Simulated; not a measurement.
## Single-point calculation, with input and output: InAs (part 2 of 2)

InAs (slab, 16 atoms in the cell); DFT PBEsol, scalar-relativistic, plane waves, PAW, no spin polarisation; cutoff 420 eV, 8×5×1 k-mesh, Gaussian smearing of 0.1 eV. The structure derives from a Materials Project entry. It belongs to a series of runs on one base structure; here: (1 0 1) slab cut from the bulk.

Geometry of the input (Å; fractional positions):
```
4.2946  0.0000  0.0000
-2.1473  7.9777  0.0000
0.0000  0.0000  26.6512
In 0.8766  0.7531  0.2814
In 0.1447  0.2894  0.3020
As 0.7301  0.4601  0.3276
As 0.9982  0.9963  0.3482
In 0.4852  0.9705  0.4049
In 0.7533  0.5067  0.4254
As 0.3387  0.6774  0.4511
As 0.6068  0.2137  0.4717
In 0.0939  0.1878  0.5283
In 0.3620  0.7240  0.5489
As 0.9474  0.8948  0.5746
As 0.2155  0.4310  0.5951
In 0.7026  0.4052  0.6518
In 0.9707  0.9414  0.6724
As 0.5561  0.1121  0.6980
As 0.8242  0.6484  0.7186
```

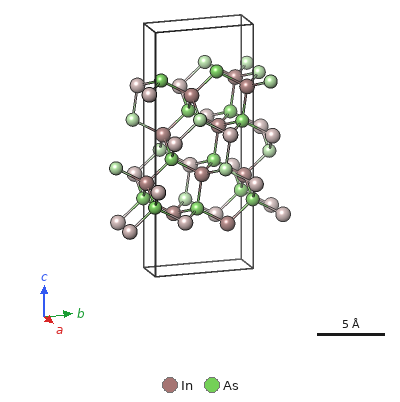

*The structure (ball-and-stick view of the cell of the calculation, with the vacuum cut short, seen slightly off an axis; neighbours outside the cell are drawn fainter).*

The program's output, continued:
```
SCF iter   1: F=—  HF=-82705.378801 eV  |F-HF|=—  |Δ(HF+E_count)|=         —  Δρ=4.24e-3  dr2=4.65e0  ethr=1.77e-3  p=-0.240 e·Å  D=-4.75e-2 V/Å  ΔV_dip=1.27 eV  dr2_dipole=3.41e0  V_vac-E_F(+/−)=5.60/4.33 eV  ⟨swp⟩=6.1  Hψ=11435  notcnv=0  defer=142
efield: sawtooth ramp at fractional position 0.9800 (placed from the atoms, in the widest stretch of the axis that holds none; the zero of the levels goes with the place), width 0.0400; the density the first Hamiltonian is built on has a dipole p = -0.240 e·Å; the dipole correction subtracts the counter field D = -4.75e-2 V/Å, which shifts the + side's vacuum level by +1.27 eV against the − side's; the planar-averaged density in the ramp window peaks in size at 8.2e-6 e/Å³
preconditioner: auto → LDOS  [metal: Δε(μ)=0.007 eV  Ē_g=13.259 eV  σ=0.100 eV  W_gap=0.04  n_scr=166 (ndim 8)  ℏωp=14.7 eV  f_vac=0.480  D(μ)=12.91/eV (n_scr^D=60)  β→1.0]
SCF iter   2: F=—  HF=-82705.245146 eV  |F-HF|=—  |Δ(HF+E_count)|=   1.34e-1  Δρ=2.23e-3  dr2=1.41e-1  ethr=1.77e-3  p=-0.287 e·Å  D=-5.69e-2 V/Å  ΔV_dip=1.52 eV  dr2_dipole=5.42e-2  V_vac-E_F(+/−)=5.68/4.16 eV  ⟨swp⟩=2.0  Hψ=3428  notcnv=0  defer=307
SCF iter   3: F=—  HF=-82705.235262 eV  |F-HF|=—  |Δ(HF+E_count)|=   9.88e-3  Δρ=8.45e-4  dr2=3.47e-2  ethr=6.31e-5  p=-0.287 e·Å  D=-5.69e-2 V/Å  ΔV_dip=1.52 eV  dr2_dipole=5.38e-3  V_vac-E_F(+/−)=5.68/4.16 eV  ⟨swp⟩=2.0  Hψ=4070  notcnv=0  defer=308
SCF iter   4: F=—  HF=-82705.231606 eV  |F-HF|=—  |Δ(HF+E_count)|=   3.66e-3  Δρ=3.70e-4  dr2=6.91e-3  ethr=1.55e-5  p=-0.289 e·Å  D=-5.73e-2 V/Å  ΔV_dip=1.53 eV  dr2_dipole=8.29e-4  V_vac-E_F(+/−)=5.69/4.16 eV  ⟨swp⟩=2.0  Hψ=4600  notcnv=0  defer=308
SCF iter   5: F=—  HF=-82705.231098 eV  |F-HF|=—  |Δ(HF+E_count)|=   5.08e-4  Δρ=2.59e-4  dr2=3.87e-3  ethr=3.08e-6  p=-0.289 e·Å  D=-5.73e-2 V/Å  ΔV_dip=1.53 eV  dr2_dipole=1.66e-3  V_vac-E_F(+/−)=5.69/4.17 eV  ⟨swp⟩=2.0  Hψ=4565  notcnv=0  defer=308
SCF iter   6: F=—  HF=-82705.230652 eV  |F-HF|=—  |Δ(HF+E_count)|=   4.46e-4  Δρ=8.68e-5  dr2=3.78e-4  ethr=1.73e-6  p=-0.289 e·Å  D=-5.72e-2 V/Å  ΔV_dip=1.53 eV  dr2_dipole=9.25e-5  V_vac-E_F(+/−)=5.70/4.17 eV  ⟨swp⟩=2.0  Hψ=3894  notcnv=0  defer=308
SCF iter   7: F=—  HF=-82705.230606 eV  |F-HF|=—  |Δ(HF+E_count)|=   4.54e-5  Δρ=3.44e-5  dr2=4.32e-5  ethr=1.69e-7  p=-0.288 e·Å  D=-5.71e-2 V/Å  ΔV_dip=1.52 eV  dr2_dipole=1.55e-7  V_vac-E_F(+/−)=5.70/4.18 eV  ⟨swp⟩=2.0  Hψ=3316  notcnv=0  defer=308
SCF iter   8: F=—  HF=-82705.230626 eV  |F-HF|=—  |Δ(HF+E_count)|=   1.95e-5  Δρ=1.63e-5  dr2=8.57e-6  ethr=1.93e-8  p=-0.288 e·Å  D=-5.71e-2 V/Å  ΔV_dip=1.52 eV  dr2_dipole=7.43e-9  V_vac-E_F(+/−)=5.70/4.18 eV  ⟨swp⟩=2.0  Hψ=4238  notcnv=0  defer=308
SCF iter   9: F=—  HF=-82705.230626 eV  |F-HF|=—  |Δ(HF+E_count)|=   5.75e-7  Δρ=7.23e-6  dr2=1.61e-6  ethr=3.83e-9  p=-0.288 e·Å  D=-5.71e-2 V/Å  ΔV_dip=1.52 eV  dr2_dipole=1.11e-7  V_vac-E_F(+/−)=5.70/4.18 eV  ⟨swp⟩=2.0  Hψ=4468  notcnv=0  defer=308
SCF iter  10: F=—  HF=-82705.230626 eV  |F-HF|=—  |Δ(HF+E_count)|=   6.29e-8  Δρ=2.99e-6  dr2=3.26e-7  ethr=7.18e-10  p=-0.288 e·Å  D=-5.70e-2 V/Å  ΔV_dip=1.52 eV  dr2_dipole=1.32e-9  V_vac-E_F(+/−)=5.70/4.18 eV  ⟨swp⟩=2.0  Hψ=4468  notcnv=0  defer=308
SCF iter  11: F=—  HF=-82705.230626 eV  |F-HF|=—  |Δ(HF+E_count)|=   3.52e-8  Δρ=1.54e-6  dr2=1.24e-7  ethr=4.46e-11  p=-0.288 e·Å  D=-5.70e-2 V/Å  ΔV_dip=1.52 eV  dr2_dipole=8.51e-9  V_vac-E_F(+/−)=5.70/4.18 eV  ⟨swp⟩=19.8  Hψ=22335  notcnv=0
SCF iter  12: F=-82705.230626 eV  HF=-82705.230626 eV  |F-HF|=1.18e-8  |Δ(HF+E_count)|=   1.16e-8  Δρ=6.24e-7  dr2=1.97e-8  ethr=4.46e-11  p=-0.288 e·Å  D=-5.70e-2 V/Å  ΔV_dip=1.52 eV  dr2_dipole=1.02e-9  V_vac-E_F(+/−)=5.70/4.18 eV  ⟨swp⟩=9.4  Hψ=17576  notcnv=0
SCF 1 converged in 12 iterations: F = -82705.230626 eV  dr2 = 1.97e-8
  greatest PAW one-centre occupation: 0.999 electrons in one spin orbital (limit 2), on the As atom at site 15 (counted from 0), in its partial waves of l = 2
WARN: The output density's exchange-correlation potential varies sharply where the density is thin. Do not read a vacuum level from v_tot or v_xc, or from such a field of the output density. On a cell that repeats whose density bears no net charge and no dipole along the vacuum's axis use v_es (v_loc + v_h of the components); under efield.dipole_correction with no amplitude use v_es + v_field, which holds any external_charges[].barrier, or the levels of the report's work_function block, which leave it out; under a non-zero efield.amplitude the vacuum is tilted and has no level; on a cell that repeats and bears such a dipole with no correction it is tilted too, and efield.dipole_correction with no amplitude gives each side of its ramp a level where efield: is served; in a cell that repeats whose density bears a net charge (total_charge, or a fill off its count) it is curved and has none; of a slab under crystal.periodic whose density bears no net charge use v_es, which has a level on each side, short of where the two are joined; of another it falls or rises all the way out and has none; of a slab beside external_charges read slab_vacuum_level instead, which it has where they leave it neutral. The grid or the basis barely resolves most such structure, and the values can differ between equally converged runs; as a rule a tighter scf.convergence.dr2_threshold does not remove it. Where the density itself ripples (under the LDA too) a higher basis.ecutwfc lessens it. The files hold the spikes' plane waves up to the density's cutoff. Files: v_tot_of_output_density and the like, and their columns of v_z.tsv (output.write_potential); v_xc_of_output_density and the like, and their columns of v_comp_z.tsv (output.write_potential_components). Measured: with its Gaussian average of σ = 0.25 Å subtracted twice, the exchange-correlation potential is over 0.1 eV at 21 of the grid points where the equally averaged density (valence and model cores) is under 1e-3 e/Å³, and 0.152 eV at the most among them, at an averaged density of 8.8e-4 e/Å³. The input density's (outcome.potential() and, of a run that writes arrays, v_tot and v_xc) is over 0.1 eV, so measured, at 19 points of its own thin density, 0.151 eV at the most. See output.write_potential in the manual, Limitations
SCF converged after 12 iterations
Free energy (F): -82705.230626 eV
Harris-Foulkes:  -82705.230626 eV  (|F-HF|=1.18e-8)
Internal energy: -82705.168559 eV  (E = F + TS)
E sigma→0 (E₀):  -82705.199593 eV
Entropy (-TS):   -0.062067 eV (-3.879 meV/atom)
Fermi energy:    1.202944 eV
Dipole field:    D = -0.057054 V/Å  (p = -0.287897 e·Å, saw-weighted, corrected)
Work function:   Φ+ = 5.6990 eV   Φ− = 4.1784 eV
Levels:          The Fermi level and band energies are counted from a zero that moves with the ramp; work functions are not
--- Per-component energies (eV) ---
  E_band       = -3967.865059
  E_kinetic    = 2765.210966
  E_local      = -180662.558545  (includes V_loc(G=0)·N_el)
  E_nonlocal   = -2401.610394
  E_hartree    = 89161.484759
  E_xc         = -2331.192399
  E_vxc        = -1424.459248  (∫ρ·V_xc dr)
  E_paw        = -47012.632498  (= ΣΔE_a)
  E_vpaw       = -568.030948  (= ΣTr[D̂ρ^β])
  E_aug_tail   = 0.000270  (compensation charges beyond the density's cutoff)
  E_efield     = 0.008213  (sawtooth field / dipole correction)
  E_vefield    = 0.578697  (∫n·V_field dr)
  E_ewald      = 57766.502419
  E_core_change = 9.618649  (= ΣΔE_core)
  E_smearing   = -0.062067  (= −TS)
  E_closure    = -0.000000  (closes the sum)
  Σ components = -82705.230626   (vs F -82705.230626, Δ=0.00e0)
--- Forces (eV/Å), atoms counted from 1 ---
  atom   1  In    -0.00010123     0.10193147    -0.98132892
  atom   2  In     0.00006615    -0.10618815     0.76948368
  atom   3  As     0.00014382    -0.28356164    -0.25227690
  atom   4  As     0.00006901     0.26757958     0.10156908
  atom   5  In     0.00008118     0.19007546     0.16656650
  atom   6  In     0.00056329    -0.22664221     0.34818201
  atom   7  As    -0.00044148     0.01260179    -0.31030415
  atom   8  As     0.00008227     0.06254860    -0.10105256
  atom   9  In     0.00077499    -0.04083909     0.17166614
  atom  10  In     0.00165459     0.00896795     0.33916342
  atom  11  As    -0.00206623     0.06553065    -0.39680703
  atom  12  As    -0.00023145     0.00549676    -0.31357996
  atom  13  In     0.00179393     0.03579650     0.27447728
  atom  14  In     0.00320093    -0.18238075     0.32614467
  atom  15  As    -0.00421354     0.01011679    -0.09117305
  atom  16  As    -0.00137610     0.07896540    -0.05072652
  max |Σ_I F_I| component: 3.71e-6 eV/Å
--- Stress (GPa, compression-positive) ---
       -0.359727       0.000679      -0.002063
        0.000679      -0.195399       0.006481
       -0.002063       0.006481       0.454571
  P = ⅓ Tr σ = -0.0335 GPa (-0.335 kbar)
--- Band table (eV; the first three rows and the last of 21) ---
  k-point 0: bands = ["-34.2762", "-34.2721", "-34.2301", "-34.2171", "-34.2117", "-34.1293", "-34.1258", "-34.1120", "-34.1110", "-34.1100", "-34.1086", "-34.1039", "-34.1023", "-34.0773", "-34.0710", "-33.9075", "-33.9026", "-33.8948", "-33.8872", "-33.8859", "-33.7615", "-33.7594", "-33.7549", "-33.7513", "-33.7443", "-33.6952", "-33.6903", "-33.6815", "-33.6714", "-33.6682", "-33.6503", "-33.6221", "-33.5878", "-33.4906", "-33.4824", "-33.3184", "-33.3173", "-33.3147", "-33.3001", "-33.2942", "-13.7410", "-13.6933", "-13.6676", "-13.5954", "-13.5611", "-13.4915", "-13.4520", "-13.4013", "-13.3541", "-13.3404", "-13.3400", "-13.2798", "-13.2702", "-13.2606", "-13.2433", "-13.1537", "-13.1238", "-13.0628", "-13.0586", "-13.0279", "-13.0104", "-13.0081", "-13.0050", "-12.9645", "-12.9579", "-12.9455", "-12.9407", "-12.9239", "-12.9112", "-12.8901", "-12.6908", "-12.6507", "-12.6181", "-12.5771", "-12.5244", "-12.5015", "-12.4969", "-12.4750", "-12.4065", "-12.3926", "-10.6077", "-10.0634", "-9.5362", "-9.4189", "-9.1989", "-8.9212", "-8.6603", "-7.9852", "-4.6781", "-4.5370", "-4.3099", "-4.1520", "-3.6707", "-3.0680", "-1.6332", "-1.4824", "-1.2792", "-0.7378", "-0.6337", "-0.6187", "-0.4490", "-0.2560", "-0.1227", "-0.0884", "0.0703", "0.2181", "0.3979", "0.5853", "0.7307", "0.9994", "1.1095", "1.3304", "1.6207", "2.1583", "2.2552", "2.4261", "2.6631", "2.8221", "3.0179", "3.1325", "3.3810", "4.1691", "4.4073", "4.6523", "4.7677", "4.9477", "4.9991", "5.2573", "5.3375", "5.4298", "5.5207", "5.9290", "6.1193", "6.1859", "6.3646"]
  k-point 1: bands = ["-34.2762", "-34.2721", "-34.2301", "-34.2171", "-34.2117", "-34.1293", "-34.1258", "-34.1120", "-34.1110", "-34.1100", "-34.1086", "-34.1039", "-34.1023", "-34.0773", "-34.0710", "-33.9075", "-33.9026", "-33.8948", "-33.8872", "-33.8859", "-33.7615", "-33.7594", "-33.7549", "-33.7513", "-33.7443", "-33.6952", "-33.6903", "-33.6815", "-33.6714", "-33.6682", "-33.6503", "-33.6221", "-33.5878", "-33.4906", "-33.4824", "-33.3184", "-33.3173", "-33.3147", "-33.3001", "-33.2942", "-13.7410", "-13.6931", "-13.6676", "-13.5955", "-13.5611", "-13.4901", "-13.4527", "-13.3977", "-13.3543", "-13.3459", "-13.3406", "-13.2800", "-13.2713", "-13.2605", "-13.2418", "-13.1527", "-13.1220", "-13.0619", "-13.0567", "-13.0282", "-13.0150", "-13.0097", "-13.0051", "-12.9644", "-12.9578", "-12.9455", "-12.9416", "-12.9242", "-12.9099", "-12.8900", "-12.6908", "-12.6493", "-12.6181", "-12.5753", "-12.5257", "-12.5035", "-12.4987", "-12.4735", "-12.4063", "-12.3923", "-10.5345", "-10.0017", "-9.6550", "-9.4582", "-9.2600", "-8.9446", "-8.6082", "-8.0210", "-4.6943", "-4.4248", "-4.1917", "-3.9355", "-3.3541", "-3.1017", "-1.9578", "-1.7916", "-1.1592", "-0.9407", "-0.7571", "-0.7021", "-0.4575", "-0.4384", "-0.2909", "-0.1174", "0.0221", "0.2414", "0.4933", "0.5958", "0.7276", "0.9758", "1.0569", "1.1551", "1.5914", "2.1751", "2.3951", "2.5863", "2.8585", "2.9733", "3.1242", "3.3781", "3.4816", "4.3689", "4.5514", "4.7483", "4.7930", "4.9193", "5.1041", "5.2688", "5.4320", "5.4700", "5.5561", "5.8577", "6.0230", "6.1533", "6.3066"]
  k-point 2: bands = ["-34.2762", "-34.2721", "-34.2301", "-34.2171", "-34.2117", "-34.1293", "-34.1258", "-34.1120", "-34.1110", "-34.1100", "-34.1086", "-34.1039", "-34.1023", "-34.0773", "-34.0710", "-33.9075", "-33.9026", "-33.8948", "-33.8872", "-33.8859", "-33.7615", "-33.7594", "-33.7549", "-33.7513", "-33.7443", "-33.6952", "-33.6903", "-33.6815", "-33.6714", "-33.6682", "-33.6503", "-33.6221", "-33.5878", "-33.4906", "-33.4824", "-33.3184", "-33.3173", "-33.3147", "-33.3001", "-33.2942", "-13.7409", "-13.6929", "-13.6677", "-13.5957", "-13.5612", "-13.4879", "-13.4539", "-13.3890", "-13.3582", "-13.3545", "-13.3408", "-13.2801", "-13.2729", "-13.2604", "-13.2396", "-13.1513", "-13.1188", "-13.0603", "-13.0517", "-13.0286", "-13.0245", "-13.0125", "-13.0053", "-12.9642", "-12.9576", "-12.9455", "-12.9428", "-12.9247", "-12.9080", "-12.8899", "-12.6908", "-12.6470", "-12.6181", "-12.5723", "-12.5282", "-12.5067", "-12.5011", "-12.4715", "-12.4060", "-12.3919", "-10.3272", "-10.0135", "-9.8033", "-9.5443", "-9.3038", "-9.0224", "-8.5166", "-8.1005", "-4.6417", "-4.2929", "-3.8546", "-3.4439", "-3.2219", "-2.6073", "-2.4771", "-2.1507", "-1.7262", "-1.5173", "-1.0762", "-0.8832", "-0.5252", "-0.4976", "-0.0781", "0.0081", "0.0630", "0.2842", "0.3430", "0.6040", "0.7040", "0.9468", "0.9860", "1.1678", "1.5301", "2.1994", "2.5561", "2.7450", "2.8979", "3.2007", "3.3266", "3.5111", "3.8635", "4.4641", "4.6623", "4.8389", "4.9222", "5.0611", "5.2117", "5.5078", "5.5284", "5.6564", "5.7844", "5.7893", "5.9537", "6.0378", "6.1053"]
  k-point 20: bands = ["-34.2759", "-34.2722", "-34.2300", "-34.2172", "-34.2116", "-34.1292", "-34.1260", "-34.1122", "-34.1108", "-34.1098", "-34.1086", "-34.1038", "-34.1024", "-34.0770", "-34.0711", "-33.9075", "-33.9025", "-33.8950", "-33.8867", "-33.8860", "-33.7614", "-33.7596", "-33.7548", "-33.7509", "-33.7444", "-33.6952", "-33.6902", "-33.6817", "-33.6709", "-33.6683", "-33.6500", "-33.6222", "-33.5879", "-33.4906", "-33.4824", "-33.3186", "-33.3172", "-33.3147", "-33.2997", "-33.2943", "-13.7754", "-13.7052", "-13.6530", "-13.5861", "-13.5693", "-13.4997", "-13.4350", "-13.4320", "-13.3889", "-13.3305", "-13.3219", "-13.2817", "-13.2662", "-13.2564", "-13.2485", "-13.1670", "-13.1054", "-13.0832", "-13.0489", "-13.0297", "-13.0007", "-12.9971", "-12.9891", "-12.9753", "-12.9557", "-12.9523", "-12.9406", "-12.9257", "-12.9153", "-12.8856", "-12.7005", "-12.6579", "-12.6138", "-12.5400", "-12.5291", "-12.5080", "-12.5053", "-12.4830", "-12.4093", "-12.3864", "-9.4767", "-9.2983", "-9.1411", "-8.9511", "-8.8614", "-8.6087", "-8.2435", "-7.9337", "-4.7846", "-4.6993", "-4.5081", "-4.3745", "-4.0256", "-3.8873", "-3.3893", "-3.3092", "-2.1562", "-1.8334", "-1.7103", "-1.4123", "-1.2081", "-1.0692", "-0.8775", "-0.7454", "-0.6679", "-0.5402", "-0.3872", "-0.2505", "0.1196", "0.6967", "0.7760", "1.0380", "1.2014", "1.2551", "1.6780", "2.9574", "3.0876", "3.4080", "3.5756", "4.0057", "4.2885", "4.3866", "4.5167", "4.8210", "4.8872", "5.0796", "5.3737", "5.5757", "5.6947", "5.9014", "6.0759", "6.2171", "6.3837", "6.5093", "6.6796"]
```

Summary:

```csv
quantity,value
outcome,converged
electrons treated,224
free energy,−82705.2306 eV
"work function, top face",5.70 eV
"work function, bottom face",4.18 eV
Fermi energy,1.203 eV
gap on the k-point mesh,none (metallic)
work function (upper face),5.70 eV
largest force (length of the vector),0.987 eV/Å
hardware,"2 threads of Intel Xeon @ 2.70GHz, 189 GiB of memory available, shared host"
wall time,3.7 min (CPU time 7.3 min)
peak memory,2.8 GiB
```

Notes:

Warnings of the run: the k-point mesh lowers the symmetry that the run can use; the exchange-correlation potential is rough where the density is thin.
